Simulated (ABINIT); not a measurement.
# Run report: TaN, phonon calculation (part 2 of 2)

TaN (Fm-3m, 2 atoms in the cell); Kohn-Sham DFT of a periodic cell, PBE, PseudoDojo NC SR PBE v0.4.1 standard, no spin polarisation (ABINIT 10.8.3); cutoff 1142.88 eV, 6×6×6 k-mesh, fermi-dirac of 0.05 eV. The structure derives from a Materials Project entry.

Geometry of the input (Å; fractional positions):
```
0.0000  2.2084  2.2084
2.2084  0.0000  2.2084
2.2084  2.2084  0.0000
Ta 0.5000  0.5000  0.5000
N  0.0000  0.0000  0.0000
```

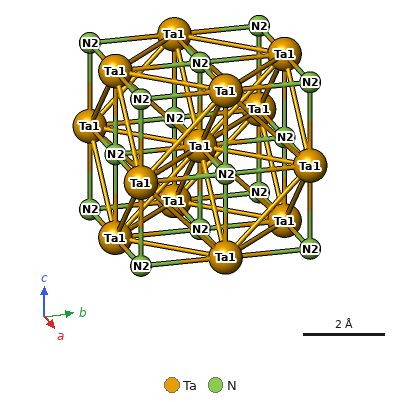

Fig. 1: The structure as given in the input (ball-and-stick view of the cell 4 times as large as that of the calculation, set on its symmetry axes, seen at an oblique angle; atoms are numbered from 1 in the order of the input). An atom can appear more than once, as a periodic image.

The program's output, continued:
```
--- !EnergyTerms
iteration_state     : {dtset: 1, }
comment             : Components of total free energy in Hartree
kinetic             :  2.43211363368065E+01
hartree             :  7.60573667781888E+00
xc                  : -1.79226471529195E+01
Ewald energy        : -6.17706170522840E+01
psp_core            :  3.33055341952485E+00
local_psp           : -3.47580274819037E+01
non_local_psp       :  3.65349738329433E+00
internal            : -7.55403678696626E+01
'-kT*entropy'       : -3.08221153484787E-04
total_energy        : -7.55406760908161E+01
total_energy_eV     : -2.05556651438974E+03
band_energy         : -5.24865838103343E+00
...

 Cartesian components of stress tensor (hartree/bohr^3)
  sigma(1 1)=  1.36813214E-05  sigma(3 2)=  0.00000000E+00
  sigma(2 2)=  1.36813214E-05  sigma(3 1)=  0.00000000E+00
  sigma(3 3)=  1.36813214E-05  sigma(2 1)=  0.00000000E+00

-Cartesian components of stress tensor (GPa)         [Pressure= -4.0252E-01 GPa]
- sigma(1 1)=  4.02518372E-01  sigma(3 2)=  0.00000000E+00
- sigma(2 2)=  4.02518372E-01  sigma(3 1)=  0.00000000E+00
- sigma(3 3)=  4.02518372E-01  sigma(2 1)=  0.00000000E+00

================================================================================
== DATASET  2 ==================================================================

--- !DatasetInfo
iteration_state: {dtset: 2, }
dimensions: {natom: 2, nkpt: 432, mband: 17, nsppol: 1, nspinor: 1, nspden: 1, mpw: 1904, }
cutoff_energies: {ecut:  42.0, pawecutdg:  -1.0, }
electrons: {nelect:   1.80000000E+01, charge:   0.00000000E+00, occopt:   3.00000000E+00, tsmear:   1.83747000E-03, }
meta: {optdriver: 1, rfphon: 1, }
...

 mkfilename : getwfk/=0, take file _WFK from output of DATASET   1.

 Exchange-correlation functional for the present dataset will be:
  GGA: Perdew-Burke-Ernzerhof functional - ixc=11
  J.P.Perdew, K.Burke, M.Ernzerhof, PRL 77, 3865 (1996)

 Real(R)+Recip(G) space primitive vectors, cartesian coordinates (Bohr,Bohr^-1):
 R(1)=  0.0000000  4.1732160  4.1732160  G(1)= -0.1198117  0.1198117  0.1198117
 R(2)=  4.1732160  0.0000000  4.1732160  G(2)=  0.1198117 -0.1198117  0.1198117
 R(3)=  4.1732160  4.1732160  0.0000000  G(3)=  0.1198117  0.1198117 -0.1198117
 Unit cell volume ucvol=  1.4535922E+02 bohr^3
 Angles (23,13,12)=  6.00000000E+01  6.00000000E+01  6.00000000E+01 degrees
 setup1 : take into account q-point for computing boxcut.

 getcut: wavevector=  0.0000  0.0000  0.0000  ngfft=  36  36  36
         ecut(hartree)=     42.000   => boxcut(ratio)=   2.09087
--------------------------------------------------------------------------------

 ==>  initialize data related to q vector <==

 The list of irreducible perturbations for this q vector is:
    1)    idir= 1    ipert=   1
    2)    idir= 1    ipert=   2

================================================================================

 The perturbation idir=   2  ipert=   1 is
 symmetric of a previously calculated perturbation.
 So, its SCF calculation is not needed.

 The perturbation idir=   3  ipert=   1 is
 symmetric of a previously calculated perturbation.
 So, its SCF calculation is not needed.

 The perturbation idir=   2  ipert=   2 is
 symmetric of a previously calculated perturbation.
 So, its SCF calculation is not needed.

 The perturbation idir=   3  ipert=   2 is
 symmetric of a previously calculated perturbation.
 So, its SCF calculation is not needed.

--------------------------------------------------------------------------------
 Perturbation wavevector (in red.coord.)   0.000000  0.000000  0.000000
 Perturbation : displacement of atom   1   along direction   1
 Found     4 symmetries that leave the perturbation invariant.
 symkpt : the number of k-points, thanks to the symmetries,
 is reduced to   126 .

--------------------------------------------------------------------------------

--------------------------------------------------------------------------------

 dfpt_looppert : total number of electrons, from k and k+q
  fully or partially occupied states are    1.800000E+01 and    1.800000E+01.
 Initialisation of the first-order wave-functions :
  ireadwf=   0

--- !BeginCycle
iteration_state: {dtset: 2, }
solver: {iscf: 7, nstep: 80, nline: 4, wfoptalg: 0, }
tolerances: {tolvrs: 1.00E-10, }
...

     iter   2DEtotal(Ha)        deltaE(Ha) residm    vres2
-ETOT  1   2.3136162163800     -1.463E+03 3.206E+00 4.905E+02
 ETOT  2   2.0154588456889     -2.982E-01 2.116E-02 1.286E+01
 ETOT  3   2.0099178211539     -5.541E-03 8.077E-05 3.563E-01
 ETOT  4   2.0098340198374     -8.380E-05 9.757E-07 1.343E-03
 ETOT  5   2.0098337104368     -3.094E-07 3.888E-08 7.068E-05
 ETOT  6   2.0098336938526     -1.658E-08 1.831E-10 8.998E-06
 ETOT  7   2.0098336929259     -9.268E-10 1.988E-11 6.358E-06
 ETOT  8   2.0098336904902     -2.436E-09 1.435E-12 1.369E-09
 ETOT  9   2.0098336904564     -3.388E-11 3.186E-14 9.122E-12

 At SCF step    9       vres2   =  9.12E-12 < tolvrs=  1.00E-10 =>converged.
================================================================================

 ----iterations are completed or convergence reached----

 Mean square residual over all n,k,spin=   38.388E-17; max=  31.856E-15

 2DEtotal=    0.2009833690E+01 Ha. Also 2DEtotal=    0.546903608412E+02 eV
    (2DErelax=   -1.4632506875E+03 Ha. 2DEnonrelax=    1.4652605211E+03 Ha)
    (  non-var. 2DEtotal :    2.0098344231E+00 Ha)

--------------------------------------------------------------------------------
 Perturbation wavevector (in red.coord.)   0.000000  0.000000  0.000000
 Perturbation : displacement of atom   2   along direction   1
 Found     4 symmetries that leave the perturbation invariant.
 symkpt : the number of k-points, thanks to the symmetries,
 is reduced to   126 .

--------------------------------------------------------------------------------

--------------------------------------------------------------------------------

 dfpt_looppert : total number of electrons, from k and k+q
  fully or partially occupied states are    1.800000E+01 and    1.800000E+01.
 Initialisation of the first-order wave-functions :
  ireadwf=   0

--- !BeginCycle
iteration_state: {dtset: 2, }
solver: {iscf: 7, nstep: 80, nline: 4, wfoptalg: 0, }
tolerances: {tolvrs: 1.00E-10, }
...

     iter   2DEtotal(Ha)        deltaE(Ha) residm    vres2
-ETOT  1   3.1637908868110     -1.213E+03 2.688E+00 4.716E+03
 ETOT  2   2.0521455294938     -1.112E+00 1.849E-02 1.012E+02
 ETOT  3   2.0106920145935     -4.145E-02 2.851E-04 3.298E+00
 ETOT  4   2.0099033667017     -7.886E-04 1.105E-05 1.861E-02
 ETOT  5   2.0098986028988     -4.764E-06 3.637E-07 5.133E-04
 ETOT  6   2.0098984065680     -1.963E-07 1.477E-08 2.427E-06
 ETOT  7   2.0098984070063      4.384E-10 4.238E-10 2.921E-06
 ETOT  8   2.0098984058758     -1.131E-09 1.582E-11 3.844E-08
 ETOT  9   2.0098984058583     -1.751E-11 4.256E-13 8.778E-12

 At SCF step    9       vres2   =  8.78E-12 < tolvrs=  1.00E-10 =>converged.
================================================================================

 ----iterations are completed or convergence reached----

 Mean square residual over all n,k,spin=   17.370E-16; max=  42.556E-14

 2DEtotal=    0.2009898406E+01 Ha. Also 2DEtotal=    0.546921218370E+02 eV
    (2DErelax=   -1.2136825946E+03 Ha. 2DEnonrelax=    1.2156924930E+03 Ha)
    (  non-var. 2DEtotal :    2.0098980389E+00 Ha)

================================================================================

 ---- first-order wavefunction calculations are completed ----

 ==> Compute Derivative Database <==

  Dynamical matrix, in cartesian coordinates,
   if specified in the inputs, asr has been imposed
     j1       j2             matrix element
  dir pert dir pert     real part    imaginary part

   1    1   1    1         0.0577011890         0.0000000000
   1    1   1    2        -0.0577011890         0.0000000000

   2    1   2    1         0.0577011890         0.0000000000
   2    1   2    2        -0.0577011890         0.0000000000

   3    1   3    1         0.0577011890         0.0000000000
   3    1   3    2        -0.0577011890         0.0000000000

   1    2   1    1        -0.0577011999         0.0000000000
   1    2   1    2         0.0577011999         0.0000000000

   2    2   2    1        -0.0577011999         0.0000000000
   2    2   2    2         0.0577011999         0.0000000000

   3    2   3    1        -0.0577011999         0.0000000000
   3    2   3    2         0.0577011999         0.0000000000

  Phonon wavevector (reduced coordinates) :  0.00000  0.00000  0.00000
 Phonon energies in Hartree :
   0.000000E+00  0.000000E+00  0.000000E+00  1.560392E-03  1.560392E-03
   1.560392E-03
 Phonon frequencies in cm-1    :
   0.000000E+00  0.000000E+00  0.000000E+00  3.424666E+02  3.424666E+02
   3.424666E+02

== END DATASET(S) ==============================================================
================================================================================

 -outvars: echo values of variables after computation  --------
            acell      1.0000000000E+00  1.0000000000E+00  1.0000000000E+00 Bohr
           etotal1    -7.5540676091E+01
           etotal2     2.0098984059E+00
            fcart1    -0.0000000000E+00 -0.0000000000E+00 -0.0000000000E+00
                      -0.0000000000E+00 -0.0000000000E+00 -0.0000000000E+00
            fcart2     0.0000000000E+00  0.0000000000E+00  0.0000000000E+00
                       0.0000000000E+00  0.0000000000E+00  0.0000000000E+00
            rprim      0.0000000000E+00  4.1732160314E+00  4.1732160314E+00
                       4.1732160314E+00  0.0000000000E+00  4.1732160314E+00
                       4.1732160314E+00  4.1732160314E+00  0.0000000000E+00
           strten1     1.3681321386E-05  1.3681321386E-05  1.3681321386E-05
                       0.0000000000E+00  0.0000000000E+00  0.0000000000E+00
           strten2     0.0000000000E+00  0.0000000000E+00  0.0000000000E+00
                       0.0000000000E+00  0.0000000000E+00  0.0000000000E+00
           xangst      2.2083708185E+00  2.2083708185E+00  2.2083708185E+00
                       0.0000000000E+00  0.0000000000E+00  0.0000000000E+00
             xred      5.0000000000E-01  5.0000000000E-01  5.0000000000E-01
                       0.0000000000E+00  0.0000000000E+00  0.0000000000E+00
 Calculation completed.
```

File anaddb.abo:
```
.Version 10.8.3 of ANADDB
================================================================================

 -outvars_anaddb: echo values of input variables ----------------------

 Miscellaneous information :
       eivec         1
         asr         1
      chneut         0
 First list of wavevector (reduced coord.) :
       nph1l         1
       qph1l
                     0.00000000E+00  0.00000000E+00  0.00000000E+00    1.000E+00

================================================================================

 read the DDB information and perform some checks

  ==== Info on the Cryst% object ====
 Real(R)+Recip(G) space primitive vectors, cartesian coordinates (Bohr,Bohr^-1):
 R(1)=  0.0000000  4.1732160  4.1732160  G(1)= -0.1198117  0.1198117  0.1198117
 R(2)=  4.1732160  0.0000000  4.1732160  G(2)=  0.1198117 -0.1198117  0.1198117
 R(3)=  4.1732160  4.1732160  0.0000000  G(3)=  0.1198117  0.1198117 -0.1198117
 Unit cell volume ucvol=  1.4535922E+02 bohr^3
 Angles (23,13,12)=  6.00000000E+01  6.00000000E+01  6.00000000E+01 degrees
 Time-reversal symmetry is present
 Reduced atomic positions [iatom, xred, symbol]:
    1)    0.5000000  0.5000000  0.5000000  Ta
    2)    0.0000000  0.0000000  0.0000000   N

 DDB file with 3 blocks has been read.

================================================================================

 Treat the first list of vectors

  Phonon wavevector (reduced coordinates) :  0.00000  0.00000  0.00000
 Phonon energies in Hartree :
   0.000000E+00  0.000000E+00  0.000000E+00  1.560392E-03  1.560392E-03
   1.560392E-03
 Phonon frequencies in cm-1    :
   0.000000E+00  0.000000E+00  0.000000E+00  3.424666E+02  3.424666E+02
   3.424666E+02

 Eigendisplacements
 (will be given, for each mode : in cartesian coordinates
   for each atom the real part of the displacement vector,
   then the imaginary part of the displacement vector - absolute values smaller than 1.0d-7 are set to zero)
  Mode number    1   Energy    0.000000E+00
 Attention : low frequency mode.
   (Could be unstable or acoustic mode)
   1  0.00000000E+00  0.00000000E+00 -1.67746383E-03
      0.00000000E+00  0.00000000E+00  0.00000000E+00
   2  0.00000000E+00  0.00000000E+00 -1.67746367E-03
      0.00000000E+00  0.00000000E+00  0.00000000E+00
  Mode number    2   Energy    0.000000E+00
 Attention : low frequency mode.
   (Could be unstable or acoustic mode)
   1  0.00000000E+00  1.67746383E-03  0.00000000E+00
      0.00000000E+00  0.00000000E+00  0.00000000E+00
   2  0.00000000E+00  1.67746367E-03  0.00000000E+00
      0.00000000E+00  0.00000000E+00  0.00000000E+00
  Mode number    3   Energy    0.000000E+00
 Attention : low frequency mode.
   (Could be unstable or acoustic mode)
   1  1.67746383E-03  0.00000000E+00  0.00000000E+00
      0.00000000E+00  0.00000000E+00  0.00000000E+00
   2  1.67746367E-03  0.00000000E+00  0.00000000E+00
      0.00000000E+00  0.00000000E+00  0.00000000E+00
  Mode number    4   Energy    1.560392E-03
   1  0.00000000E+00  1.16469716E-07 -4.66707595E-04
      0.00000000E+00  0.00000000E+00  0.00000000E+00
   2 -4.74974231E-07 -1.50462938E-06  6.02922358E-03
      0.00000000E+00  0.00000000E+00  0.00000000E+00
  Mode number    5   Energy    1.560392E-03
   1  0.00000000E+00 -4.66707592E-04 -1.16464803E-07
      0.00000000E+00  0.00000000E+00  0.00000000E+00
   2 -8.05460730E-07  6.02922355E-03  1.50456591E-06
      0.00000000E+00  0.00000000E+00  0.00000000E+00
  Mode number    6   Energy    1.560392E-03
   1  4.66707605E-04  0.00000000E+00  0.00000000E+00
      0.00000000E+00  0.00000000E+00  0.00000000E+00
   2 -6.02922372E-03 -8.05342175E-07 -4.75175219E-07
      0.00000000E+00  0.00000000E+00  0.00000000E+00

 Analysis of degeneracies and characters (maximum tolerance=1.00E-06 a.u.)
 For each vibration mode, or group of modes if degenerate,
 the characters are given for each symmetry operation (see the list in the log file).
 Symmetry characters of vibration mode #   1
       degenerate with vibration modes #   2 to    3
  3.0 -3.0 -1.0  1.0 -1.0  1.0 -1.0  1.0  1.0 -1.0 -1.0  1.0  1.0 -1.0 -1.0  1.0
 -0.0  0.0 -0.0  0.0 -0.0  0.0  0.0 -0.0  1.0 -1.0 -1.0  1.0 -1.0  1.0  1.0 -1.0
  0.0 -0.0 -0.0  0.0  0.0 -0.0 -0.0  0.0  1.0 -1.0  1.0 -1.0 -1.0  1.0 -1.0  1.0
 Symmetry characters of vibration mode #   4
       degenerate with vibration modes #   5 to    6
  3.0 -3.0 -1.0  1.0 -1.0  1.0 -1.0  1.0  1.0 -1.0 -1.0  1.0  1.0 -1.0 -1.0  1.0
 -0.0  0.0 -0.0  0.0 -0.0  0.0 -0.0  0.0  1.0 -1.0 -1.0  1.0 -1.0  1.0  1.0 -1.0
  0.0 -0.0 -0.0  0.0 -0.0  0.0 -0.0  0.0  1.0 -1.0  1.0 -1.0 -1.0  1.0 -1.0  1.0

================================================================================

 anaddb : the run completed successfully.
```

Key numbers:

| quantity | value |
| --- | --- |
| outcome | converged |
| space group (tolerance 0.01 Å) | Fm-3m (225) |
| electrons treated | 18 |
| free energy | −2055.5665 eV |
| pressure | −0.40 GPa |
| largest force (length of the vector) | under 0.001 eV/Å |

Spin–orbit coupling is left out, which matters for Ta.
